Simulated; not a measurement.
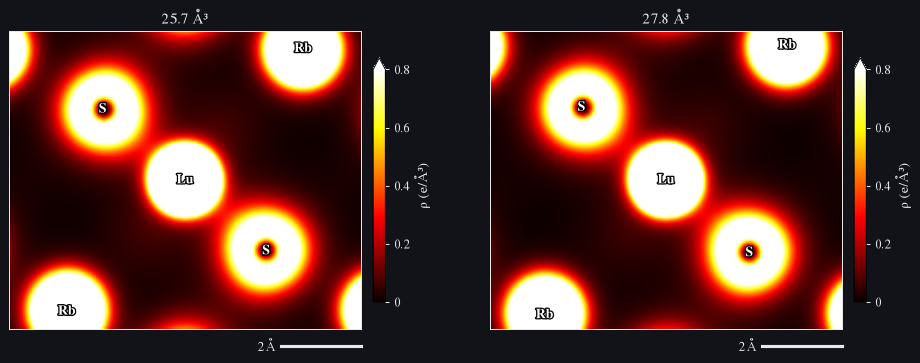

RbLuS2. The valence pseudo-density of cells scaled evenly to different volumes (given per atom above each panel), on the (101̄) plane of each (indices in the axes of the cell below), at one length scale and on one colour scale.

Computed with Kohn-Sham DFT of a periodic cell, PBE, built-in PAW.

Core electrons are frozen (PAW), and the valence fields are smoothed inside the atomic spheres.

The largest cell:

```
CELL_PARAMETERS angstrom
4.06927 0.00000 0.00000
-2.03464 1.17470 7.76197
2.03464 -3.52410 0.00000
ATOMIC_POSITIONS crystal
Lu 0.50000 0.50000 0.50000
Rb 0.00000 0.00000 0.00000
S 0.76970 0.30910 0.76970
S 0.23030 0.69090 0.23030
```

| volume (Å³/atom) | Lu–S contact in the plane (Å) | ρ at its midpoint (e/Å³) | pressure (GPa) | gap on the mesh (eV) | 
| --- | --- | --- | --- | --- |
| 25.73 | 2.706 | 0.321 | 1.6 | 2.26 | 
| 26.78 | 2.742 | ? | ? | ? | 
| 27.83 | 2.778 | 0.286 | −2.4 | 2.41 | 

Question: What values belong in the row with question marks?

Answer: Over the known rows ln ρ falls by 1.60 per Å of Lu–S distance (the line through the two), which gives 0.303 e/Å³ at 2.742 Å; the calculation gives 0.303 e/Å³. For the pressure, a straight line in volume between the neighbouring rows gives −0.4 GPa; the calculation gives −0.6. For the gap on the mesh, a straight line in volume between the neighbouring rows gives 2.33 eV; the calculation gives 2.34.

Time and hardware: 3 timed runs behind this (PBE single point; inputs of 4 atoms) took 8.2 to 10 s of wall time each, on 2 threads of Intel Xeon at 2.7 GHz. Launch command: `dft run input.yaml --threads 2 --pin off --max-ram 5120MiB --backend cpu --events-out ev --progress --plain --runs-dir out`. The hosts were shared, so the times are rough. The program was a development build.
